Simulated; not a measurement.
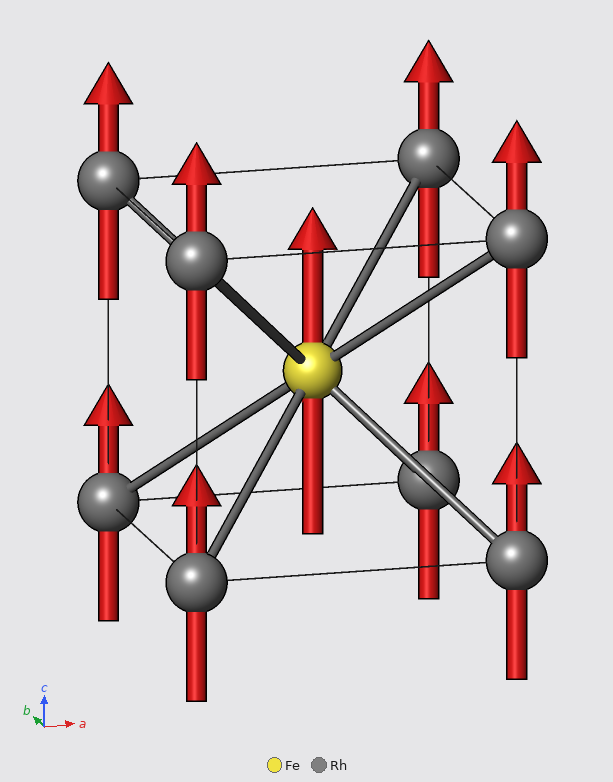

The crystal in a ball-and-stick representation, seen slightly off an axis. The parallelepiped is the simulation cell. Arrows are the site magnetic moments above 0.25 μB; longer means larger, and red and blue are up and down (without spin-orbit coupling the axis itself is arbitrary).

This is the state reached for FeRh. Setup: DFT PBEsol, scalar-relativistic, plane waves, PAW; a 420 eV plane-wave basis, Brillouin-zone sampling on a 14×14×14 mesh, Gaussian smearing of 0.1 eV, collinear spins.

Classify the order and state the moments.

Ferromagnetic (within this cell). Site moments: 1 Fe +3.2 μB and 1 Rh +1.0 μB. The net spin moment of the whole cell is 4.2 μB.

Provenance: a structure as deposited in the Crystallography Open Database, with elements exchanged, so it need not be a known form of the compound. Relaxation method: unnamed code, DFT PBEsol, scalar-relativistic, plane waves, PAW.

Run time: the PBEsol cell relaxation behind this (2 atoms in its input) took 21 s (wall time) on one thread of Arm Neoverse V2, with a peak memory of 0.41 GiB. The host was shared, and the program was a development build.
